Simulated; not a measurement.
Consider Au (slab).

```
CELL_PARAMETERS angstrom
5.57448 0.00000 0.00000
-2.78724 4.82764 0.00000
0.00000 0.00000 31.34277
ATOMIC_POSITIONS crystal
Au 0.49608 0.17536 0.58913
Au 0.99369 0.17014 0.58918
Au 0.49154 0.67293 0.58898
Au 0.99399 0.67254 0.59254
Au 0.31892 0.34793 0.67641
Au 0.81908 0.34795 0.67761
Au 0.31893 0.84806 0.67753
Au 0.81878 0.84771 0.67723
Au 0.14873 0.51809 0.76359
Au 0.64830 0.51814 0.76346
Au 0.14869 0.01852 0.76345
Au 0.64860 0.01821 0.76328
```

Computed with DFT PBE, scalar-relativistic, plane waves, PAW.

> What will maps of the valence pseudo-density and electron localisation function show?

Au–Au (3.15 Å): ρ is about 0.18 e/Å³ halfway; the ELF is about 0.15 at the midpoint: no localised pair shows between them.
Au–Au (3.19 Å): ρ is about 0.16 e/Å³ halfway; the ELF is about 0.15 at the midpoint; no shared electron pair shows on this line.

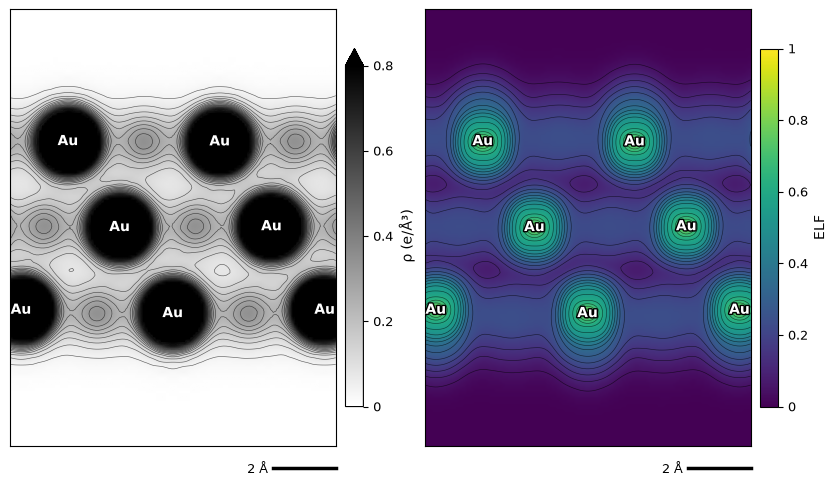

Computed valence pseudo-density and electron localisation function on the (110) plane of the calculation cell, a cut from vacuum to vacuum, in this order. 

In a PAW calculation such maps are meaningful between the atoms, not at the nuclei.

Cost: the PBE single point behind this (12 atoms in its input) took 63 s (wall time) on 8 threads of Intel Xeon Platinum 8488C (Sapphire Rapids), with a peak memory of 5.9 GiB. Launch command: `dft run input.yaml --threads 8 --pin off --max-ram 20480MiB --backend cpu --events-out ev --progress --plain --runs-dir out`. The host was shared, so the time is rough. The program was a development build.
